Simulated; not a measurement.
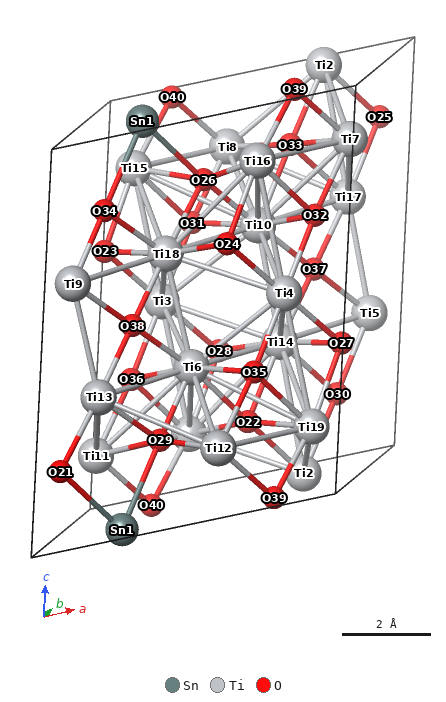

Fig. 1: The structure (ball-and-stick view of the cell of the calculation, seen slightly off an axis; atoms are numbered from 1 in the order of the input).

## Ti19SnO20: one change and its effect

System: Ti19SnO20 (defect cell, 40 atoms in the cell).
Method of the first run: DFT PBE, scalar-relativistic, plane waves, PAW, spin-polarised.

The structure derives from an entry of the Crystallography Open Database. Text and figures count atoms from 1; the logs count them from 0 in places.

**Input, the first run**
```yaml
crystal:
  lattice:
    - [-1.763556, 4.142, 5.58309]
    - [-1.763556, -4.142, 5.58309]
    - [7.576444, 0.0, 5.58309]
  atoms:
    - { symbol: Sn, position: [0.2503387091, 0.2489613252, 0.0003377024], spin: 0.2 }
    - { symbol: Ti, position: [0.7494950318, 0.7496314145, 8.88446e-05] }
    - { symbol: Ti, position: [0.2497587877, 0.7495930445, 0.5000322765] }
    - { symbol: Ti, position: [0.7497492334, 0.2494641793, 0.5002431636] }
    - { symbol: Ti, position: [0.9116532436, 0.9117418028, 0.3480560179] }
    - { symbol: Ti, position: [0.4218015342, 0.4211555612, 0.350515535] }
    - { symbol: Ti, position: [0.9114291044, 0.4111119286, 0.8337332096] }
    - { symbol: Ti, position: [0.4109972152, 0.9123304539, 0.834114704] }
    - { symbol: Ti, position: [0.0783499532, 0.077573432, 0.6499012125] }
    - { symbol: Ti, position: [0.5879652198, 0.5878404614, 0.6525420447] }
    - { symbol: Ti, position: [0.0879357199, 0.587836034, 0.1664417903] }
    - { symbol: Ti, position: [0.5868859462, 0.0878897834, 0.1661165155] }
    - { symbol: Ti, position: [0.1660906225, 0.1658466175, 0.347169616] }
    - { symbol: Ti, position: [0.6647849609, 0.6643990735, 0.346081901] }
    - { symbol: Ti, position: [0.152733737, 0.6552016573, 0.8524517987] }
    - { symbol: Ti, position: [0.6565541609, 0.154017214, 0.8515510849] }
    - { symbol: Ti, position: [0.8347472778, 0.8341939171, 0.6545651871] }
    - { symbol: Ti, position: [0.3335220923, 0.3331733515, 0.6526751089] }
    - { symbol: Ti, position: [0.8440236912, 0.3466753362, 0.1479750823] }
    - { symbol: Ti, position: [0.3457052469, 0.84244938, 0.1489625776] }
    - { symbol: O, position: [0.0694620795, 0.0700207346, 0.1919203812], spin: 0.2 }
    - { symbol: O, position: [0.5870399932, 0.5868126892, 0.1716175656] }
    - { symbol: O, position: [0.0834699595, 0.5824681107, 0.6679560981] }
    - { symbol: O, position: [0.5830011008, 0.0829087837, 0.6679384464] }
    - { symbol: O, position: [0.9123588207, 0.9124362832, 0.82865255] }
    - { symbol: O, position: [0.4288208891, 0.4295362915, 0.8077376625], spin: 0.2 }
    - { symbol: O, position: [0.9168831906, 0.4159828043, 0.3325913044] }
    - { symbol: O, position: [0.4162916596, 0.9165373291, 0.3326822272] }
    - { symbol: O, position: [0.343201253, 0.3435008016, 0.1931724282], spin: 0.2 }
    - { symbol: O, position: [0.8319384773, 0.832277669, 0.1723352953] }
    - { symbol: O, position: [0.3230986977, 0.8236445725, 0.6721943571] }
    - { symbol: O, position: [0.8244943499, 0.3235265568, 0.6712551543] }
    - { symbol: O, position: [0.6666477359, 0.6669860792, 0.8283078199] }
    - { symbol: O, position: [0.1559701806, 0.1563075795, 0.8072242422], spin: 0.2 }
    - { symbol: O, position: [0.6755381557, 0.1763071397, 0.3279640892] }
    - { symbol: O, position: [0.1757488998, 0.6747747532, 0.3289480939] }
    - { symbol: O, position: [0.7492203426, 0.7502039027, 0.5001462857] }
    - { symbol: O, position: [0.2500366651, 0.2491756431, 0.5000854845] }
    - { symbol: O, position: [0.7496772698, 0.2498624571, 0.0001505503] }
    - { symbol: O, position: [0.2496949179, 0.7493876256, 0.0002039069] }
magnetization:
  spin_polarized: true
basis:
  ecutwfc: 420
  fft_grid_basis: typed
kpoints:
  mp_grid: { grid: [2, 2, 2] }
hamiltonian:
  xc: pbe
  pseudopotentials: { kind: paw }
scf:
  occupations: { method: gaussian, width: 0.05 }
output:
  forces: true
  stress: false
  eigenvalues: true
  bader: true
  write_density: true
  volumetric_format: npy
  populations: true
```

Command:
```bash
dft run input.yaml --threads 4 --pin off --max-ram 10240MiB --backend cpu --events-out ev --progress --plain --runs-dir out
```

Hardware: 4 threads of Arm Neoverse V1, 24 GiB of memory available, shared host.

**Output, shortened to warnings, some set-up lines, iterations and results (the first run)**
```
WARN: the starting moments were not kept: the SCF closed with an absolute magnetisation of 6.5e-4 μB, where they sum to 1 μB in size (5 sites). That is at most 0.1 of that sum. Measured as dr2_m measures the in/out step, that magnetisation stands 2.5e-8 eV from none, at or under the dr2_threshold of 1.0e-7 eV: it is no larger than a step whose dr2_m would equal this threshold. The system may hold …
Basis set: ecut = 420 eV, 8403 PW (Γ), exchange–correlation on 96×96×128 points (8 copies of the dense FFT grid, shifted against one another)
Symmetry: 1 space group operations
k-points: 8
Initial density: superposition of atomic densities (chi_scale 0.1, normalization cell, long waves kept (reshape's long-wave potential 0.21 eV rms))
[...]
SCF iter   1: F=—  HF=-64938.629303 eV  |F-HF|=—  |Δ(HF+E_count)|=         —  Δρ=7.57e-2 (↑7.57e-2 ↓7.26e-2)  dr2=2.05e2  dr2_m=9.36e-2  M=0.082 μB ∫|m|=0.226 μB  β_m=0.30  …
SCF iter   2: F=—  HF=-64918.485581 eV  |F-HF|=—  |Δ(HF+E_count)|=    2.01e1  Δρ=3.04e-2 (↑3.04e-2 ↓2.84e-2)  dr2=3.95e1  dr2_m=5.76e-2  M=0.042 μB ∫|m|=0.147 μB  β_m=0.33  …
SCF iter   3: F=—  HF=-64914.825142 eV  |F-HF|=—  |Δ(HF+E_count)|=    3.66e0  Δρ=1.93e-2 (↑1.91e-2 ↓1.93e-2)  dr2=2.43e1  dr2_m=2.71e-2  M=0.054 μB ∫|m|=0.111 μB  β_m=0.46  …
SCF iter   4: F=—  HF=-64914.869026 eV  |F-HF|=—  |Δ(HF+E_count)|=   4.39e-2  Δρ=1.13e-2 (↑1.10e-2 ↓1.13e-2)  dr2=7.13e0  dr2_m=2.25e-3  M=0.021 μB ∫|m|=0.049 μB  β_m=0.51  …
SCF iter   5: F=—  HF=-64913.281016 eV  |F-HF|=—  |Δ(HF+E_count)|=    1.59e0  Δρ=6.18e-3 (↑6.10e-3 ↓6.18e-3)  dr2=1.22e0  dr2_m=8.82e-4  M=0.006 μB ∫|m|=0.025 μB  β_m=0.59  …
[... 20 lines ...]
SCF iter  26: F=—  HF=-64913.412474 eV  |F-HF|=—  |Δ(HF+E_count)|=   2.48e-9  Δρ=6.21e-7 (↑6.21e-7 ↓6.21e-7)  dr2=5.57e-9  dr2_m=8.24e-10  M=0.001 μB ∫|m|=0.001 μB  β_m=0.67  …
SCF iter  27: F=—  HF=-64913.412474 eV  |F-HF|=—  |Δ(HF+E_count)|=  8.73e-10  Δρ=5.17e-7 (↑5.17e-7 ↓4.67e-7)  dr2=1.96e-9  dr2_m=6.85e-10  M=0.001 μB ∫|m|=0.001 μB  β_m=0.84  …
SCF iter  28: F=—  HF=-64913.412474 eV  |F-HF|=—  |Δ(HF+E_count)|=   1.28e-9  Δρ=5.40e-7 (↑3.86e-7 ↓5.40e-7)  dr2=2.86e-9  dr2_m=5.16e-10  M=0.001 μB ∫|m|=0.001 μB  β_m=0.92  …
SCF iter  29: F=-64913.412474 eV  HF=-64913.412474 eV  |F-HF|=6.05e-9  |Δ(HF+E_count)|=   1.47e-9  Δρ=6.58e-7 (↑6.58e-7 ↓4.12e-7)  dr2=6.68e-9  dr2_m=3.46e-10  M=0.000 μB …
SCF 1 converged in 29 iterations: F = -64913.412474 eV  dr2 = 6.68e-9
WARN: the starting moments were not kept: the SCF closed with an absolute magnetisation of 6.5e-4 μB, where they sum to 1 μB in size (5 sites). That is at most 0.1 of that sum. Measured as dr2_m measures the in/out step, that magnetisation stands 2.5e-8 eV from none, at or under the dr2_threshold …
SCF converged after 29 iterations
Magnetization: 0.0005 μB (181.0002 up, 180.9998 down)
Absolute magnetization: 0.0007 μB (∫|ρ↑−ρ↓|, with the PAW one-centre terms)
Spin contamination: 0.0000 ħ² per cell (⟨S²⟩ above its minimum at these occupations)
[...]
```

For the second run the input was changed thus:
```diff
+total_charge: -1
```

Predict how the results change.

The total energies belong to different systems, so their difference says nothing on which is more stable or more accurate. The largest force goes from 0.031 to 0.188 eV/Å. A charged cell is computed with a uniform neutralising background, so its energy and pressure depend on the cell and aren't those of a real crystal. The SCF takes 24 iterations against 29.

**Output, shortened to warnings, some set-up lines, iterations and results (the second run)**
```
WARN: the starting moments were not kept: the SCF closed with an absolute magnetisation of 1.0e-3 μB, where they sum to 1 μB in size (5 sites). That is at most 0.1 of that sum. Measured as dr2_m measures the in/out step, that magnetisation stands 5.1e-8 eV from none, at or under the dr2_threshold of 1.0e-7 eV: it is no larger than a step whose dr2_m would equal this threshold. The system may hold …
Basis set: ecut = 420 eV, 8403 PW (Γ), exchange–correlation on 96×96×128 points (8 copies of the dense FFT grid, shifted against one another)
Symmetry: 1 space group operations
k-points: 8
Initial density: superposition of atomic densities (chi_scale 0.1, normalization cell, long waves kept (reshape's long-wave potential 0.21 eV rms))
[...]
SCF iter   1: F=—  HF=-64923.813406 eV  |F-HF|=—  |Δ(HF+E_count)|=         —  Δρ=7.54e-2 (↑7.54e-2 ↓7.23e-2)  dr2=2.03e2  dr2_m=9.47e-2  M=0.052 μB ∫|m|=0.224 μB  β_m=0.30  …
SCF iter   2: F=—  HF=-64903.710886 eV  |F-HF|=—  |Δ(HF+E_count)|=    2.01e1  Δρ=3.06e-2 (↑3.06e-2 ↓2.85e-2)  dr2=4.04e1  dr2_m=5.72e-2  M=0.045 μB ∫|m|=0.147 μB  β_m=0.33  …
SCF iter   3: F=—  HF=-64899.952150 eV  |F-HF|=—  |Δ(HF+E_count)|=    3.76e0  Δρ=1.94e-2 (↑1.92e-2 ↓1.94e-2)  dr2=2.48e1  dr2_m=2.74e-2  M=0.030 μB ∫|m|=0.102 μB  β_m=0.46  …
SCF iter   4: F=—  HF=-64899.928799 eV  |F-HF|=—  |Δ(HF+E_count)|=   2.34e-2  Δρ=1.11e-2 (↑1.08e-2 ↓1.11e-2)  dr2=7.01e0  dr2_m=1.86e-3  M=0.011 μB ∫|m|=0.041 μB  β_m=0.51  …
SCF iter   5: F=—  HF=-64898.301966 eV  |F-HF|=—  |Δ(HF+E_count)|=    1.63e0  Δρ=6.40e-3 (↑6.31e-3 ↓6.40e-3)  dr2=1.22e0  dr2_m=1.00e-3  M=-0.005 μB ∫|m|=0.016 μB  β_m=0.59  …
[... 15 lines ...]
SCF iter  21: F=—  HF=-64898.443522 eV  |F-HF|=—  |Δ(HF+E_count)|=   1.86e-9  Δρ=3.09e-6 (↑3.09e-6 ↓2.70e-6)  dr2=3.50e-7  dr2_m=5.76e-10  M=-0.000 μB ∫|m|=0.001 μB  β_m=0.65 …
SCF iter  22: F=—  HF=-64898.443522 eV  |F-HF|=—  |Δ(HF+E_count)|=  1.89e-10  Δρ=1.97e-6 (↑1.97e-6 ↓1.87e-6)  dr2=1.59e-7  dr2_m=4.77e-10  M=-0.000 μB ∫|m|=0.001 μB  β_m=0.69 …
SCF iter  23: F=—  HF=-64898.443522 eV  |F-HF|=—  |Δ(HF+E_count)|=   1.24e-9  Δρ=1.59e-6 (↑1.59e-6 ↓1.51e-6)  dr2=9.52e-8  dr2_m=3.96e-10  M=-0.000 μB ∫|m|=0.001 μB  β_m=0.66 …
SCF iter  24: F=-64898.443522 eV  HF=-64898.443522 eV  |F-HF|=6.88e-9  |Δ(HF+E_count)|=   2.36e-9  Δρ=7.72e-7 (↑7.36e-7 ↓7.72e-7)  dr2=2.05e-8  dr2_m=3.24e-10  M=-0.000 μB …
SCF 1 converged in 24 iterations: F = -64898.443522 eV  dr2 = 2.05e-8
WARN: the starting moments were not kept: the SCF closed with an absolute magnetisation of 1.0e-3 μB, where they sum to 1 μB in size (5 sites). That is at most 0.1 of that sum. Measured as dr2_m measures the in/out step, that magnetisation stands 5.1e-8 eV from none, at or under the dr2_threshold …
SCF converged after 24 iterations
Magnetization: -0.0002 μB (181.4999 up, 181.5001 down)
Absolute magnetization: 0.0011 μB (∫|ρ↑−ρ↓|, with the PAW one-centre terms)
Spin contamination: 0.0000 ħ² per cell (⟨S²⟩ above its minimum at these occupations)
[...]
```

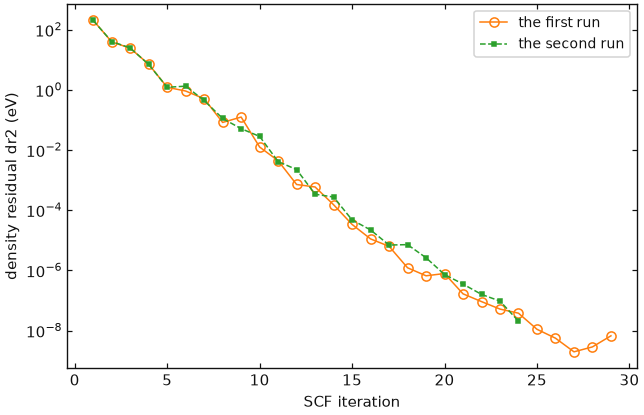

Fig. 2: Convergence of the two runs: density residual dr2 against the SCF iteration. The first run takes 29 iterations in all, and the second run takes 24.

**The two runs side by side**

| quantity | the first run | the second run |
| --- | --- | --- |
| outcome | converged | converged |
| free energy per atom (eV) | −1622.8353 | −1622.4611 |
| energy per atom, smearing taken to zero (eV) | −1622.8350 | −1622.4607 |
| gap on the mesh (eV) | 0.00 | 0.00 |
| net moment of the cell (μB) | 0.00 | 0.00 |
| absolute moment of the cell (μB) | 0.00 | 0.00 |
| largest force (eV/Å) | 0.031 | 0.188 |
| SCF iterations | 29 | 24 |
| irreducible k-points | 8 | 8 |
| plane waves at Γ | 8403 | 8403 |
| wall time (shared host) | 4 min | 3.5 min |

For both runs: Warnings: starting moments were lost or changed.
